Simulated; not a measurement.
**Geometry relaxation, with input and output: Cd$_{7}$BiTe$_{8}$ (part 5 of 5)**

Cd$_{7}$BiTe$_{8}$ (defect cell, 16 atoms in the cell); DFT PBE, scalar-relativistic, plane waves, PAW, spin-polarised; cutoff 420 eV, 3×3×3 k-mesh, Gaussian smearing of 0.01 eV, collinear spins. The structure derives from an entry of the Crystallography Open Database.

Geometry of the input (Å; fractional positions):
```
0.0000  6.6174  -6.6174
6.6174  6.6174  0.0000
6.6174  0.0000  -6.6174
Bi 0.4959  -0.0012  0.5008
Cd 0.5000  0.5000  0.5000
Cd 0.0000  0.0000  0.5000
Cd 0.0000  0.5000  0.5000
Cd 0.5000  -0.0000  -0.0000
Cd 0.5000  0.5000  0.0000
Cd 0.0000  0.0000  0.0000
Cd 0.0000  0.5000  0.0000
Te 0.3762  0.3768  0.3806
Te 0.3707  0.8796  0.3704
Te 0.8750  0.3750  0.3750
Te 0.8793  0.8738  0.3743
Te 0.3750  0.3750  0.8750
Te 0.3749  0.8704  0.8742
Te 0.8750  0.3750  0.8750
Te 0.8750  0.8750  0.8750
```

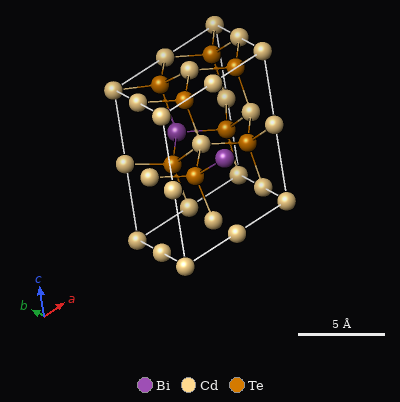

*The geometry at step 3 of the log (ball-and-stick view of the cell of the calculation, seen slightly off an axis).*

Output, continued:
```
  k-point 13 ↓: bands = ["-95.1900", "-95.1853", "-95.1839", "-95.1831", "-95.1817", "-95.1778", "-95.1771", "-56.2585", "-56.2538", "-56.2521", "-56.2516", "-56.2499", "-56.2496", "-56.2480", "-56.2454", "-56.2448", "-56.2436", "-56.2431", "-56.2426", "-56.2417", "-56.2415", "-56.2409", "-56.2402", "-56.2397", "-56.2395", "-56.2394", "-56.2368", "-56.2348", "-29.1745", "-29.1734", "-29.1676", "-29.1673", "-29.1632", "-29.1627", "-29.1625", "-29.1615", "-29.1575", "-29.1571", "-29.1569", "-29.1562",
      "-29.1468", "-29.1462", "-29.1460", "-29.1459", "-29.1458", "-29.1456", "-29.1456", "-29.1454", "-29.1452", "-29.1448", "-29.1447", "-29.1445", "-29.1444", "-29.1443", "-29.1441", "-29.1440", "-29.1415", "-29.1414", "-29.1412", "-29.1410", "-29.1390", "-29.1389", "-29.1388", "-29.1388", "-29.1387", "-29.1386", "-29.1384", "-29.1382", "-15.5903", "-15.5900", "-15.5890", "-15.5756", "-15.5755", "-4.6250", "-3.9196", "-3.8802", "-3.7961", "-3.7601", "-3.7257", "-3.6676",
      "-3.6572", "-2.4660", "-1.2694", "-1.2631", "-1.2533", "-1.2497", "-1.2389", "-1.2363", "-1.2259", "-1.2162", "-1.2096", "-1.2090", "-1.2060", "-1.2046", "-1.1990", "-1.1505", "-1.1227", "-1.1196", "-1.1066", "-1.1042", "-1.0925", "-1.0923", "-1.0866", "-1.0818", "-1.0740", "-1.0714", "-1.0683", "-1.0677", "-1.0661", "-1.0640", "-1.0279", "-0.9397", "-0.8863", "-0.7624", "-0.7434", "-0.6714", "-0.5744", "2.7748", "2.8131", "3.0028",
      "3.1276", "3.5172", "3.6360", "3.8845", "4.1601", "4.3468", "4.4017", "4.5729", "4.6793", "4.8388", "5.1546", "5.3300", "5.4231", "5.4914", "5.5633", "5.6394", "5.6687", "5.6914", "5.7752", "6.3417", "6.9668", "8.6187", "9.2412", "9.3284", "9.3734", "9.5707", "9.6540", "10.1919", "10.1971", "10.2555", "10.4605", "10.7046", "11.0562", "11.1542", "11.3763", "11.3836", "11.5034", "11.7315", "12.0354", "12.0430",
      "12.1942", "12.2465", "12.3423", "12.4277", "12.5226", "12.8063", "13.0133", "13.4337", "13.5270", "13.7096", "13.8047"]
--- Relaxed structure (4 steps of the walk, 4 accepted, 0 SCFs on fresh bases) ---
  F+E_penalty+E_count = -126022.77074768 eV   max|allowed force component| = 8.858e-3 eV/Å
  atoms:
    - { symbol: Bi, position: [0.49953864045700136, -0.0007089146023114834, 0.49880049224153955] }
    - { symbol: Cd, position: [0.504862599116804, 0.49635045680739776, 0.5049507727325805] }
    - { symbol: Cd, position: [-0.0059777500516302595, 0.005061124349859281, 0.5053274733519652] }
    - { symbol: Cd, position: [-0.004628563502367344, 0.4954955756275454, 0.5046369267146611] }
    - { symbol: Cd, position: [0.5046797608866569, 0.004654200221307914, -0.005795789780993044] }
    - { symbol: Cd, position: [0.5043341247684558, 0.49452177854399454, -0.003016718317117306] }
    - { symbol: Cd, position: [-0.004925224487066943, 0.004758829604489521, -0.0040615653754553505] }
    - { symbol: Cd, position: [-0.0003350746354787802, 0.5000707147575585, 0.0002972223397267794] }
    - { symbol: Te, position: [0.3676711486802141, 0.3970351039277862, 0.3686516020812155] }
    - { symbol: Te, position: [0.3660713646311621, 0.8676068543260176, 0.36612408853087774] }
    - { symbol: Te, position: [0.8756402462547888, 0.3757540872708307, 0.37328509916912767] }
    - { symbol: Te, position: [0.8981137284299767, 0.867162372227291, 0.3674154893826058] }
    - { symbol: Te, position: [0.37314809534242643, 0.3756560165345547, 0.8758123176278578] }
    - { symbol: Te, position: [0.36766044016248245, 0.867204508255384, 0.8964508924907807] }
    - { symbol: Te, position: [0.875507874421957, 0.3756231432252185, 0.8756281197847399] }
    - { symbol: Te, position: [0.8755682486246181, 0.873223205323075, 0.8758508514258876] }
--- Löwdin populations: 16 sites ---
  site symbol       q [e]    m [muB]
     0     Bi     14.7449    -0.0000
     1     Cd     18.8988    -0.0000
     2     Cd     18.9005    -0.0000
     3     Cd     18.8988    -0.0000
     4     Cd     18.8978    -0.0000
     5     Cd     18.8961    -0.0000
     6     Cd     18.8980    -0.0000
     7     Cd     18.9031    -0.0000
     8     Te     16.6913    -0.0000
     9     Te     16.6914    -0.0000
    10     Te     16.9015    -0.0000
    11     Te     16.6926    -0.0000
    12     Te     16.9033    -0.0000
    13     Te     16.6914    -0.0000
    14     Te     16.9031    -0.0000
    15     Te     16.9021    -0.0000
  spilling = 0.005602 (of n_electrons = 283.000000)
```

Trajectory as extended XYZ (Å, eV, eV/Å), 4 frames, from step=1 to step=4:
```
16
Lattice="0.0000 6.6174 -6.6174 6.6174 6.6174 0.0000 6.6174 0.0000 -6.6174" Properties=species:S:1:pos:R:3:forces:R:3 step=1 energy=-126022.37270
Bi    3.3062    3.2735   -6.5954   -0.1048   0.2593  -0.0511
Cd    6.6174    6.6174   -6.6174    0.1633   0.1683  -0.2074
Cd    3.3087    0.0000   -3.3087    0.2157  -0.0536   0.0504
Cd    6.6174    3.3087   -3.3087   -0.0085  -0.1150  -0.0073
Cd    0.0000    3.3087   -3.3087   -0.1144   0.1493   0.1098
Cd    3.3087    6.6174   -3.3087   -0.1294  -0.1343  -0.1406
Cd    0.0000    0.0000    0.0000    0.0329  -0.0243   0.1313
Cd    3.3087    3.3087    0.0000    0.0117  -0.0102   0.0009
Te    5.0120    4.9829   -5.0076    0.4381   0.5596   0.8954
Te    8.2715    8.2735   -4.9044   -0.7870  -0.7923   0.5286
Te    4.9630    8.2717   -8.2717    0.0107   0.0470   0.0078
Te    8.2596   11.6010   -8.2956   -0.6145   0.5627  -0.5464
Te    8.2717    4.9630   -8.2717    0.0179  -0.0057   0.0015
Te   11.5451    8.2408   -8.2660    0.8853  -0.5947  -0.7435
Te    8.2717    8.2717  -11.5804    0.0051   0.0027  -0.0284
Te   11.5804   11.5804  -11.5804   -0.0221  -0.0187  -0.0009
16
Lattice="0.0000 6.6174 -6.6174 6.6174 6.6174 0.0000 6.6174 0.0000 -6.6174" Properties=species:S:1:pos:R:3:forces:R:3 step=2 energy=-126022.74493
Bi    3.2959    3.3002   -6.6028   -0.0027  -0.0020  -0.0141
Cd    6.6342    6.6355   -6.6579    0.0068   0.0052  -0.1766
Cd    3.3519   -0.0079   -3.3002    0.1901   0.0156   0.0003
Cd    6.6177    3.2773   -3.3089    0.0066  -0.1748  -0.0194
Cd   -0.0142    3.3455   -3.2953   -0.0048   0.1588   0.0087
Cd    3.2759    6.6006   -3.3270   -0.1589   0.0098  -0.0017
Cd    0.0058   -0.0052    0.0339   -0.0183   0.0069   0.1718
Cd    3.3104    3.3073   -0.0001    0.0004  -0.0004  -0.0007
Te    5.0903    5.0784   -4.8690   -0.1360  -0.1309  -0.1023
Te    8.1496    8.1520   -4.8183    0.1198   0.1203  -0.1383
Te    4.9643    8.2829   -8.2688   -0.0126  -0.0174  -0.0017
Te    8.1545   11.6971   -8.3902    0.1300  -0.1395   0.1366
Te    8.2778    4.9599   -8.2701   -0.0062  -0.0027   0.0059
Te   11.6778    8.1472   -8.3804   -0.1147   0.1369   0.1260
Te    8.2746    8.2738  -11.5872   -0.0034   0.0068   0.0108
Te   11.5755   11.5748  -11.5830    0.0043   0.0075  -0.0053
16
Lattice="0.0000 6.6174 -6.6174 6.6174 6.6174 0.0000 6.6174 0.0000 -6.6174" Properties=species:S:1:pos:R:3:forces:R:3 step=3 energy=-126022.77028
Bi    3.2962    3.3000   -6.6049   -0.0139   0.0087  -0.0090
Cd    6.6290    6.6295   -6.6846   -0.0037  -0.0090   0.0098
Cd    3.3799   -0.0066   -3.3028   -0.0080   0.0045  -0.0014
Cd    6.6180    3.2472   -3.3092    0.0037   0.0074  -0.0061
Cd   -0.0106    3.3722   -3.2987    0.0047  -0.0096  -0.0009
Cd    3.2506    6.6069   -3.3211    0.0091   0.0068   0.0064
Cd    0.0049   -0.0018    0.0611   -0.0062   0.0013  -0.0070
Cd    3.3116    3.3066   -0.0001   -0.0015   0.0027   0.0004
Te    5.0710    5.0628   -4.8730   -0.0109  -0.0108  -0.0146
Te    8.1615    8.1621   -4.8393    0.0164   0.0170  -0.0158
Te    4.9582    8.2824   -8.2654   -0.0063  -0.0026   0.0034
Te    8.1664   11.6842   -8.3774    0.0267  -0.0257   0.0255
Te    8.2816    4.9554   -8.2653    0.0003  -0.0024   0.0028
Te   11.6706    8.1672   -8.3669   -0.0122   0.0107   0.0101
Te    8.2794    8.2790  -11.5888    0.0027   0.0028   0.0009
Te   11.5739   11.5725  -11.5890   -0.0010  -0.0018  -0.0043
16
Lattice="0.0000 6.6174 -6.6174 6.6174 6.6174 0.0000 6.6174 0.0000 -6.6174" Properties=species:S:1:pos:R:3:forces:R:3 step=4 energy=-126022.77075
Bi    3.2961    3.3009   -6.6064   -0.0089   0.0073  -0.0058
Cd    6.6260    6.6254   -6.6823   -0.0041  -0.0054   0.0028
Cd    3.3774   -0.0061   -3.3044   -0.0020   0.0036  -0.0021
Cd    6.6182    3.2483   -3.3087   -0.0006   0.0009  -0.0025
Cd   -0.0076    3.3705   -3.3013    0.0027  -0.0023  -0.0014
Cd    3.2525    6.6098   -3.3174    0.0022   0.0045   0.0052
Cd    0.0046   -0.0011    0.0595   -0.0047   0.0022  -0.0011
Cd    3.3111    3.3069    0.0003   -0.0011   0.0019  -0.0002
Te    5.0668    5.0603   -4.8725    0.0027   0.0010   0.0007
Te    8.1641    8.1637   -4.8452    0.0014   0.0010   0.0002
Te    4.9567    8.2809   -8.2646    0.0009  -0.0009  -0.0004
Te    8.1697   11.6815   -8.3745    0.0076  -0.0082   0.0075
Te    8.2814    4.9551   -8.2648    0.0000  -0.0001  -0.0008
Te   11.6708    8.1716   -8.3651    0.0026  -0.0041  -0.0029
Te    8.2800    8.2792  -11.5879   -0.0001  -0.0011   0.0009
Te   11.5743   11.5724  -11.5898    0.0014  -0.0003   0.0000
```

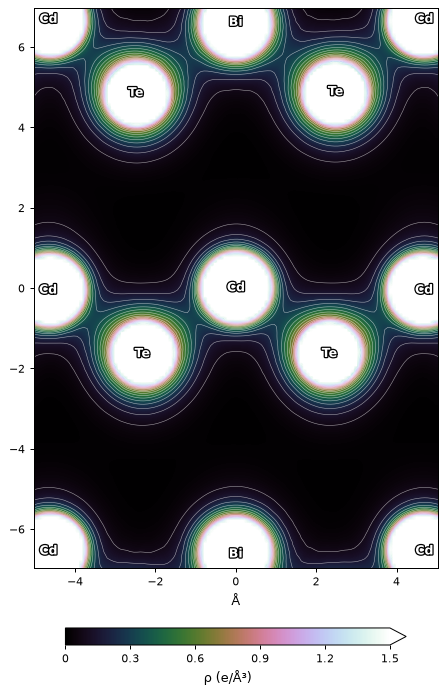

*Valence electron density on the (101̄) plane of the calculation cell.*

Cd–Te (2.85 Å): the density is about 0.33 e/Å³ at the midpoint. Bi–Te (3.04 Å): ρ is about 0.3 e/Å³ halfway. Away from the nuclei the density in this plane falls to 0.006 e/Å³ at its lowest. The fields are those of the smooth PAW valence density.

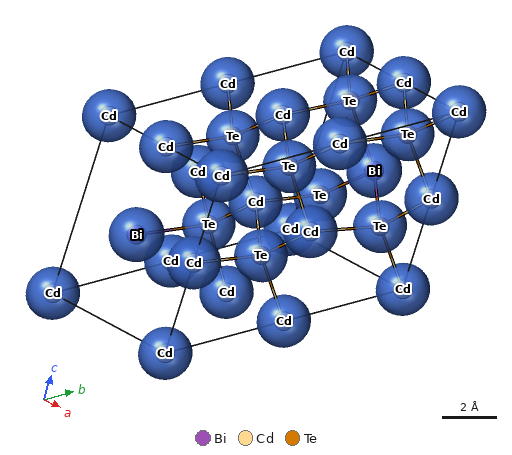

*Isosurface of the valence pseudo-density at 0.6 e/Å³ (blue), seen at an oblique angle. Sticks mark near contacts. The outline is the calculation cell.*

At this value the density breaks into separate islands; it holds about 75 % of the electrons treated as valence (semicore included). It is pinched off along the Cd–Te (2.83 Å) and Bi–Te (3.04 Å) contacts. On the grid the lowest density along these lines, outside the cores, is 0.32 e/Å³ (Cd–Te, 2.83 Å) and 0.29 e/Å³ (Bi–Te, 3.04 Å).

Results in brief:

- outcome: converged
- electrons treated: 283
- free energy: −126022.7707 eV
- Fermi energy: 8.451 eV
- gap on the k-point mesh: none (metallic)
- net moment of the cell: 0.00 μB
- integrated absolute moment: 0.00 μB
- final volume: 579.54 Å³
- largest force (length of the vector) at the end: 0.013 eV/Å
- wall time: 29 min (CPU time 58 min)
- peak memory: 2.9 GiB

Notes:

The electronic state found may not be the lowest one. Notes on the run: a screening estimate came out negative during mixing; starting moments were lost or changed. Spin–orbit coupling is left out, which matters for Bi.

Hardware: 2 threads of AMD EPYC 9R14 (Zen 4). The host was shared with other jobs. The program was a development build.
